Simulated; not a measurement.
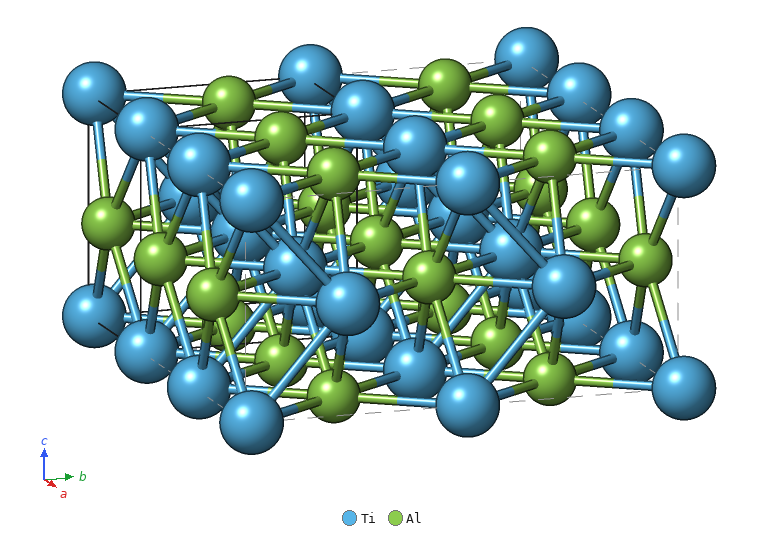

Drawn in the ball-and-stick manner and seen slightly off an axis. The picture spans 3×2×1 cells, one simulation cell being drawn with solid lines.

Input used:
```yaml
crystal:
  lattice:
    - [-3.1713456453, 0.0, 0.0]
    - [0.0, 3.1713456453, 3.1713456453]
    - [0.0, 3.1713456453, -3.1713456453]
  atoms:
    - { symbol: Ti, position: [1.0, 0.4727034294, 0.5] }
    - { symbol: Ti, position: [1.0, 0.0272965706, 0.0] }
    - { symbol: Al, position: [0.5, 0.5289857656, 0.0] }
    - { symbol: Al, position: [0.5, -0.0289857656, 0.5] }
basis:
  ecutwfc: 500
kpoints:
  mp_grid: { grid: [20, 14, 14] }
hamiltonian:
  xc: r2scan
scf:
  occupations: { method: gaussian, width: 0.15 }
output:
  forces: true
  stress: true
  eigenvalues: true
```
Run as:
```sh
dft run input.yaml --threads 2 --pin off --max-ram 5120MiB --backend cpu --events-out ev --progress --plain --runs-dir out
```

Theory: DFT r2SCAN, scalar-relativistic, plane waves, PAW. Numerical settings: 500 eV cutoff, k-points on a 20×14×14 grid, Gaussian smearing of 0.15 eV, no spin polarisation.

Does it come out as a metal, or with a gap?

No gap: in this calculation bands cross the Fermi level.

Give the pressure and its sign.

The computed pressure is 0.4 GPa (compressed: it would expand). The stress isn't hydrostatic: its largest component is 1.6 GPa in size.

Provenance: a structure listed in the Materials Project. The cell was then strained or its atoms displaced on purpose. It was run through an electronic-structure code as a DFT input.

Timing: the r2SCAN single point behind this (4 atoms in its input) took 1.9 min on 2 threads of Intel Xeon at 2.5 GHz (Skylake/Cascade Lake), with a peak memory of 1.2 GiB. The host was shared, so the time is rough. The program was a development build.
